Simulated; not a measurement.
# Two runs on ZrO$_{2}$

System: ZrO$_{2}$ (P4₂/nmc, 6 atoms in the cell).
Method of run 1: DFT, PBE, plane waves, PAW, Ueff = 4 eV on Zr d, no spin polarisation.

The structure derives from an entry of the Crystallography Open Database. Text and figures count atoms from 1; the logs count them from 0 in places.

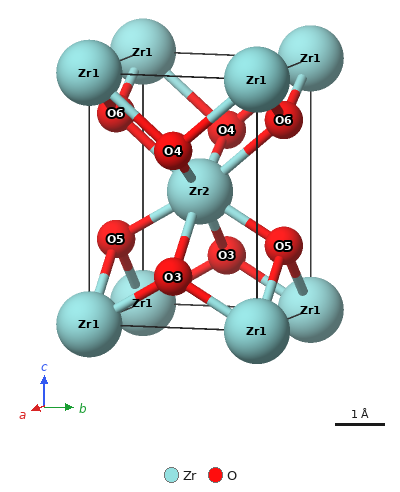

The structure (ball-and-stick view of the cell of the calculation, seen slightly off an axis; atoms are numbered from 1 in the order of the input). Near neighbours in the crystal (not all of them lie inside the picture): Zr has 8 O at 2.08 to 2.37 Å; O has 4 Zr at 2.08 to 2.37 Å.

Input, run 1:
```yaml
crystal:
  lattice:
    - [3.5961, 0.0, 0.0]
    - [0.0, 3.5961, 0.0]
    - [0.0, 0.0, 5.177]
  atoms:
    - { symbol: Zr, position: [0.0, 0.0, 0.0] }
    - { symbol: Zr, position: [0.5, 0.5, 0.5] }
    - { symbol: O, position: [0.0, 0.5, 0.203] }
    - { symbol: O, position: [0.0, 0.5, 0.703] }
    - { symbol: O, position: [0.5, 0.0, 0.297] }
    - { symbol: O, position: [0.5, 0.0, 0.797] }
basis:
  ecutwfc: 420
kpoints:
  mp_grid: { grid: [6, 6, 6] }
hamiltonian:
  xc: pbe
  hubbard: { sites: [{ species: Zr, l: d, u_eff: 4.0 }], double_counting: fll }
scf:
  occupations: { method: gaussian, width: 0.02 }
output:
  forces: true
  eigenvalues: true
  stress: true
```

Launched with:
```bash
dft run input.yaml --threads 2 --pin off --max-ram 5120MiB --backend cpu --events-out ev --progress --plain --runs-dir out
```

Hardware: 2 threads of Arm Neoverse V1, 24 GiB of memory available, shared host.

Output, shortened to warnings, some set-up lines, iterations and results (run 1):
```
Basis set: ecut = 420 eV, 1297 PW (Γ), exchange–correlation on 50×50×72 points (8 copies of the dense FFT grid, shifted against one another)
Symmetry: 16 space group operations
k-points: 40 of 216
Initial density: superposition of atomic densities (chi_scale 0.1, normalization cell, long waves of neutral atoms under a Hubbard term (reshape's long-wave potential 0.00 eV rms, cloud 2.41 Å wide))
[...]
SCF iter   1: F=—  HF=-10641.857456 eV  |F-HF|=—  |Δ(HF+E_count)|=         —  Δρ=7.68e-2  dr2=4.05e0  ethr=3.10e-3  ⟨swp⟩=5.3  Hψ=4844  notcnv=0
SCF iter   2: F=—  HF=-10641.226707 eV  |F-HF|=—  |Δ(HF+E_count)|=   6.31e-1  Δρ=4.00e-2  dr2=5.58e-1  ethr=3.10e-3  ⟨swp⟩=2.0  Hψ=2304  notcnv=0  defer=79
SCF iter   3: F=—  HF=-10641.255471 eV  |F-HF|=—  |Δ(HF+E_count)|=   2.88e-2  Δρ=1.93e-2  dr2=1.96e-1  ethr=1.16e-3  ⟨swp⟩=2.0  Hψ=1282  notcnv=0  defer=79
SCF iter   4: F=—  HF=-10641.287029 eV  |F-HF|=—  |Δ(HF+E_count)|=   3.16e-2  Δρ=2.59e-3  dr2=4.88e-3  ethr=4.08e-4  ⟨swp⟩=2.4  Hψ=1779  notcnv=0  defer=79
SCF iter   5: F=—  HF=-10641.291194 eV  |F-HF|=—  |Δ(HF+E_count)|=   4.16e-3  Δρ=6.02e-4  dr2=2.22e-4  ethr=1.02e-5  ⟨swp⟩=2.0  Hψ=1825  notcnv=0  defer=79
SCF iter   6: F=—  HF=-10641.291586 eV  |F-HF|=—  |Δ(HF+E_count)|=   3.93e-4  Δρ=1.43e-4  dr2=9.42e-6  ethr=4.62e-7  ⟨swp⟩=2.1  Hψ=1811  notcnv=0  defer=79
SCF iter   7: F=—  HF=-10641.291606 eV  |F-HF|=—  |Δ(HF+E_count)|=   2.01e-5  Δρ=2.40e-5  dr2=2.88e-7  ethr=1.96e-8  ⟨swp⟩=2.2  Hψ=2095  notcnv=0  defer=79
SCF iter   8: F=-10641.291607 eV  HF=-10641.291607 eV  |F-HF|=3.46e-9  |Δ(HF+E_count)|=   5.44e-7  Δρ=3.83e-6  dr2=9.48e-9  ethr=2.08e-10  ⟨swp⟩=9.7  Hψ=5465  notcnv=0
SCF 1 converged in 8 iterations: F = -10641.291607 eV  dr2 = 9.48e-9
SCF converged after 8 iterations
Free energy (F): -10641.291607 eV
Harris-Foulkes:  -10641.291607 eV  (|F-HF|=3.46e-9)
Internal energy: -10641.291607 eV  (E = F + TS)
E sigma→0 (E₀):  -10641.291607 eV
Fermi energy:    14.120727 eV
--- Per-component energies (eV) ---
  E_band       = -128.911153
  E_kinetic    = 1379.415803
  E_local      = -2329.797319  (includes V_loc(G=0)·N_el)
  E_nonlocal   = 341.299632
  E_hartree    = 771.565077
  E_xc         = -625.191720
  E_vxc        = -767.227525  (∫ρ·V_xc dr)
  E_hubbard    = 6.279869  (on-site DFT+U / exact-exchange correction)
  E_vhub       = 4.550366  (the Hubbard potential's part of the band-sum identity)
  E_paw        = -6538.002685  (= ΣΔE_a)
  E_vpaw       = -300.293065  (= ΣTr[D̂ρ^β])
  E_aug_tail   = 0.010140  (compensation charges beyond the density's cutoff)
  E_ewald      = -3646.870405
  E_smearing   = -0.000000  (= −TS)
  E_closure    = -0.000000  (closes the sum)
  Σ components = -10641.291607   (vs F -10641.291607, Δ=0.00e0)
--- Forces (eV/Å), atoms counted from 1 ---
  atom   1  Zr     0.00000000     0.00000000    -0.00000000
  atom   2  Zr     0.00000000     0.00000000     0.00000000
  atom   3  O      0.00000000     0.00000000     0.23382236
  atom   4  O      0.00000000     0.00000000     0.23382236
  atom   5  O      0.00000000     0.00000000    -0.23382236
  atom   6  O      0.00000000     0.00000000    -0.23382236
  max |Σ_I F_I| component: 0.00e0 eV/Å
--- Stress (GPa, compression-positive) ---
       10.503712       0.000000       0.000000
        0.000000      10.503712       0.000000
        0.000000       0.000000      10.356247
  P = ⅓ Tr σ = 10.4546 GPa (104.546 kbar)
Occupation matrices written to [file]
```

The input of run 2 differs as follows (lines with − go, lines with + come):
```diff
-  hubbard: { sites: [{ species: Zr, l: d, u_eff: 4.0 }], double_counting: fll }
+  populations: true
```

How does run 2 compare with run 1?

The total energies belong to different models, so their difference says nothing on which is more stable or more accurate. The gap on the mesh goes from 4.92 to 4.03 eV. The pressure goes from 10.45 to 5.28 GPa. The largest force goes from 0.234 to 0.041 eV/Å. U penalises partly filled orbitals: filled states of the shell move down and empty ones up, so the larger U gives the wider gap. The SCF takes 6 iterations against 8. The two runs start from different initial densities, which also moves the count.

Output, shortened to warnings, some set-up lines, iterations and results (run 2):
```
Basis set: ecut = 420 eV, 1297 PW (Γ), exchange–correlation on 50×50×72 points (8 copies of the dense FFT grid, shifted against one another)
Symmetry: 16 space group operations
k-points: 40 of 216
Initial density: superposition of atomic densities (neutral atoms: chi_scale 0, normalization atom), corrected by the library's trained network
[...]
SCF iter   1: F=—  HF=-10647.803920 eV  |F-HF|=—  |Δ(HF+E_count)|=         —  Δρ=3.23e-3  dr2=1.54e-3  ethr=1.77e-3  ⟨swp⟩=5.6  Hψ=4989  notcnv=0
SCF iter   2: F=—  HF=-10647.803751 eV  |F-HF|=—  |Δ(HF+E_count)|=   1.69e-4  Δρ=1.65e-3  dr2=4.17e-4  ethr=3.21e-6  ⟨swp⟩=2.1  Hψ=2498  notcnv=0  defer=36
SCF iter   3: F=—  HF=-10647.803985 eV  |F-HF|=—  |Δ(HF+E_count)|=   2.34e-4  Δρ=2.91e-4  dr2=3.45e-5  ethr=8.69e-7  ⟨swp⟩=2.0  Hψ=1780  notcnv=0  defer=36
SCF iter   4: F=—  HF=-10647.804016 eV  |F-HF|=—  |Δ(HF+E_count)|=   3.06e-5  Δρ=7.96e-5  dr2=2.26e-6  ethr=7.20e-8  ⟨swp⟩=2.0  Hψ=1760  notcnv=0  defer=36
SCF iter   5: F=-10647.804018 eV  HF=-10647.804018 eV  |F-HF|=7.65e-8  |Δ(HF+E_count)|=   1.75e-6  Δρ=1.67e-5  dr2=7.91e-8  ethr=4.70e-9  ⟨swp⟩=2.2  Hψ=1778  notcnv=0  …
SCF iter   6: F=-10647.804018 eV  HF=-10647.804018 eV  |F-HF|=1.05e-8  |Δ(HF+E_count)|=   8.25e-8  Δρ=5.97e-6  dr2=1.15e-8  ethr=1.65e-10  ⟨swp⟩=5.7  Hψ=4804  notcnv=0
SCF 1 converged in 6 iterations: F = -10647.804018 eV  dr2 = 1.15e-8
SCF converged after 6 iterations
Free energy (F): -10647.804018 eV
Harris-Foulkes:  -10647.804018 eV  (|F-HF|=1.05e-8)
Internal energy: -10647.804018 eV  (E = F + TS)
E sigma→0 (E₀):  -10647.804018 eV
Fermi energy:    13.320005 eV
--- Per-component energies (eV) ---
  E_band       = -136.133575
  E_kinetic    = 1376.653498
  E_local      = -2327.262796  (includes V_loc(G=0)·N_el)
  E_nonlocal   = 342.944247
  E_hartree    = 768.889945
  E_xc         = -624.171382
  E_vxc        = -765.990854  (∫ρ·V_xc dr)
  E_paw        = -6537.997184  (= ΣΔE_a)
  E_vpaw       = -300.269073  (= ΣTr[D̂ρ^β])
  E_aug_tail   = 0.010059  (compensation charges beyond the density's cutoff)
  E_ewald      = -3646.870405
  E_smearing   = -0.000000  (= −TS)
  E_closure    = 0.000000  (closes the sum)
  Σ components = -10647.804018   (vs F -10647.804018, Δ=0.00e0)
--- Forces (eV/Å), atoms counted from 1 ---
  atom   1  Zr     0.00000000     0.00000000    -0.00000000
  atom   2  Zr     0.00000000     0.00000000     0.00000000
  atom   3  O      0.00000000     0.00000000    -0.04070662
  atom   4  O      0.00000000     0.00000000    -0.04070662
  atom   5  O      0.00000000     0.00000000     0.04070662
  atom   6  O      0.00000000     0.00000000     0.04070662
  max |Σ_I F_I| component: 9.02e-17 eV/Å
--- Stress (GPa, compression-positive) ---
        4.962750       0.000000       0.000000
        0.000000       4.962750       0.000000
        0.000000       0.000000       5.901174
  P = ⅓ Tr σ = 5.2756 GPa (52.756 kbar)
--- Löwdin populations: 6 sites ---
  site symbol       q [e]
     0     Zr     10.5503
     1     Zr     10.5503
     2      O      6.6750
     3      O      6.6750
     4      O      6.6750
     5      O      6.6750
  spilling = 0.004150 (of n_electrons = 48.000000)
```

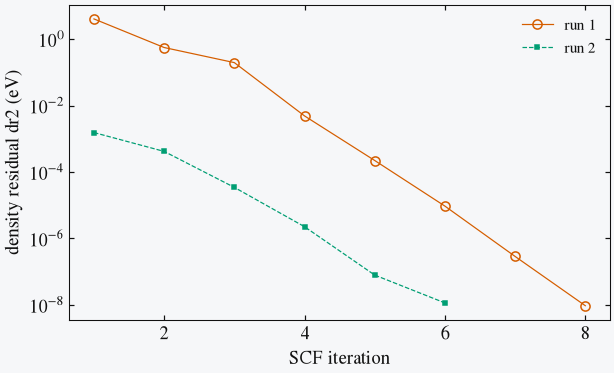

Convergence of the two runs: density residual dr2 against the SCF iteration. Run 1 takes 8 iterations in all, and run 2 takes 6.

The two runs side by side:

| quantity | run 1 | run 2 |
| --- | --- | --- |
| outcome | converged | converged |
| free energy per atom (eV) | −1773.5486 | −1774.6340 |
| gap on the mesh (eV) | 4.92 | 4.03 |
| pressure (GPa) | 10.45 | 5.28 |
| largest force (eV/Å) | 0.234 | 0.041 |
| SCF iterations | 8 | 6 |
| irreducible k-points | 40 | 40 |
| plane waves at Γ | 1297 | 1297 |
| wall time (shared host) | 3.8 s | 3 s |

For run 1: The cell is under a pressure of 10.5 GPa at this level, so it is not at its volume of zero pressure. For run 2: The cell is under a pressure of 5.3 GPa at this level, so it is not at its volume of zero pressure.
